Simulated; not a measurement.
```yaml
crystal:
  lattice:
    - [-3.19974, 5.54212, -5.30562]
    - [6.39949, 0.00000, -5.30562]
    - [-3.19974, -5.54212, -5.30562]
  atoms:
    - { symbol: B, position: [0.01430, 0.18096, 0.34763] }
    - { symbol: B, position: [0.66571, 0.33369, 0.50024] }
    - { symbol: B, position: [0.33307, 0.00028, 0.16528] }
    - { symbol: B, position: [0.16690, 0.83237, 0.50036] }
    - { symbol: B, position: [0.83194, 0.49973, 0.16695] }
    - { symbol: B, position: [0.49916, 0.66553, 0.33327] }
    - { symbol: B, position: [0.16702, 0.33357, 0.99904] }
    - { symbol: B, position: [0.83362, 0.99861, 0.66640] }
    - { symbol: B, position: [0.49886, 0.16660, 0.83250] }
    - { symbol: B, position: [0.99994, 0.66583, 0.83220] }
    - { symbol: B, position: [0.66758, 0.83424, 0.00091] }
    - { symbol: B, position: [0.33304, 0.49971, 0.66638] }
    - { symbol: B, position: [0.33324, 0.16645, 0.49981] }
    - { symbol: B, position: [0.99979, 0.33314, 0.66657] }
    - { symbol: B, position: [0.64377, 0.99544, 0.34733] }
    - { symbol: B, position: [0.49947, 0.83274, 0.66626] }
    - { symbol: B, position: [0.16648, 0.49990, 0.33312] }
    - { symbol: B, position: [0.83230, 0.66490, 0.49982] }
    - { symbol: B, position: [0.49823, 0.33315, 0.16563] }
    - { symbol: B, position: [0.16648, 0.99896, 0.83157] }
    - { symbol: B, position: [0.82877, 0.18066, 0.97711] }
    - { symbol: B, position: [0.33293, 0.66614, 0.99941] }
    - { symbol: B, position: [0.01399, 0.81044, 0.16211] }
    - { symbol: B, position: [0.66607, 0.49960, 0.83281] }
    - { symbol: P, position: [0.54348, 0.21106, 0.37374] }
    - { symbol: P, position: [0.20876, 0.87824, 0.04097] }
    - { symbol: P, position: [0.04041, 0.71014, 0.37773] }
    - { symbol: P, position: [0.70764, 0.37543, 0.04490] }
    - { symbol: P, position: [0.37467, 0.54233, 0.20827] }
    - { symbol: P, position: [0.04439, 0.20708, 0.87681] }
    - { symbol: P, position: [0.71157, 0.87430, 0.54209] }
    - { symbol: P, position: [0.37566, 0.04160, 0.70801] }
    - { symbol: P, position: [0.87493, 0.54134, 0.70899] }
    - { symbol: P, position: [0.54249, 0.70915, 0.87582] }
    - { symbol: P, position: [0.20896, 0.37563, 0.54230] }
    - { symbol: P, position: [0.20928, 0.03908, 0.37415] }
    - { symbol: P, position: [0.87241, 0.20749, 0.54261] }
    - { symbol: P, position: [0.54108, 0.87487, 0.20932] }
    - { symbol: P, position: [0.37560, 0.70808, 0.54232] }
    - { symbol: P, position: [0.04082, 0.37595, 0.20574] }
    - { symbol: P, position: [0.70819, 0.54184, 0.37543] }
    - { symbol: P, position: [0.37517, 0.20876, 0.04152] }
    - { symbol: P, position: [0.04210, 0.87486, 0.70850] }
    - { symbol: P, position: [0.70821, 0.04265, 0.87442] }
    - { symbol: P, position: [0.20898, 0.54227, 0.87475] }
    - { symbol: P, position: [0.87598, 0.70775, 0.04154] }
    - { symbol: P, position: [0.54142, 0.37565, 0.70894] }
```

Spin-polarised.

The calculation used DFT PBE, scalar-relativistic, plane waves, PAW.

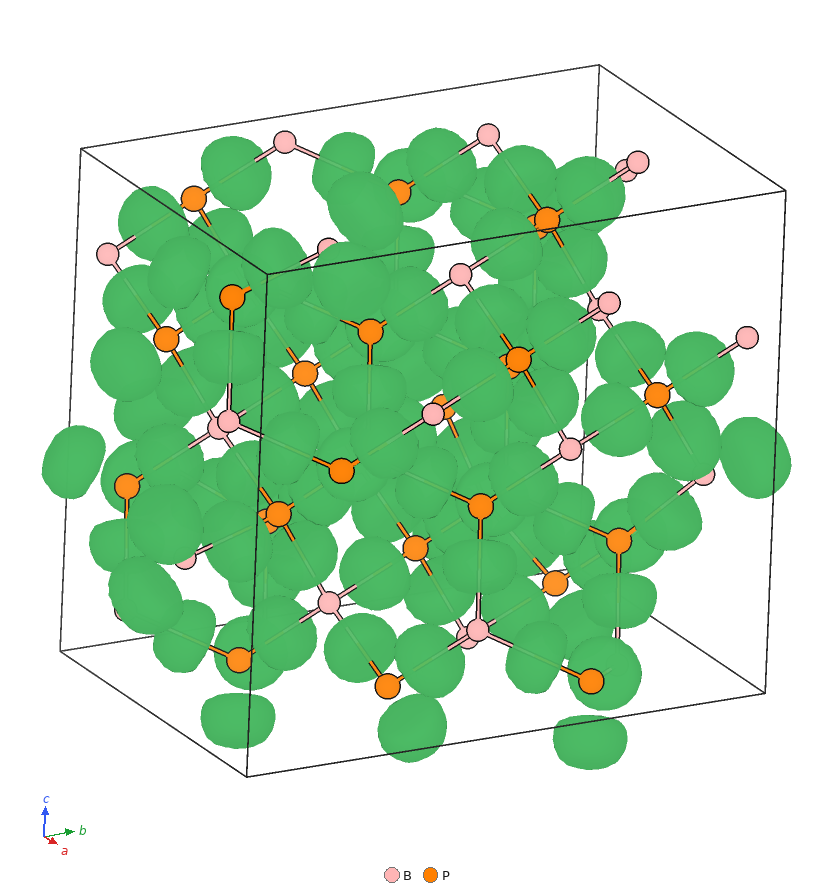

B$_{24}$P$_{23}$ (cell charge +2, with a compensating background) (cell with a defect). Isosurface of the electron localisation function at 0.8 (green), seen slightly off an axis. Core shells and regions of very low density are left out. Sticks mark near contacts.

Core electrons are frozen (PAW), and the valence fields are smoothed inside the atomic spheres.

> Where are the electrons localised?

The ELF exceeds this value in 92 regions between bonded B–P atoms, counted in one cell of 47 atoms. Regions shared between cells count once. Profiles from the grid: B–P (1.91 Å): the ELF peaks at about 0.95 between the atoms. B–P (1.96 Å): the ELF peaks at about 0.95 between the atoms.

Run time: a run of the PBE relaxation behind this (47 atoms in its input) needed 58 s on 4 threads of Intel Xeon 6975P-C (Granite Rapids), with a peak memory of 2.1 GiB. Command: `dft run input.yaml --threads 4 --pin off --max-ram 8192MiB --backend cpu --events-out ev --progress --plain --runs-dir out`. The host was shared with other jobs. The program was a development build.
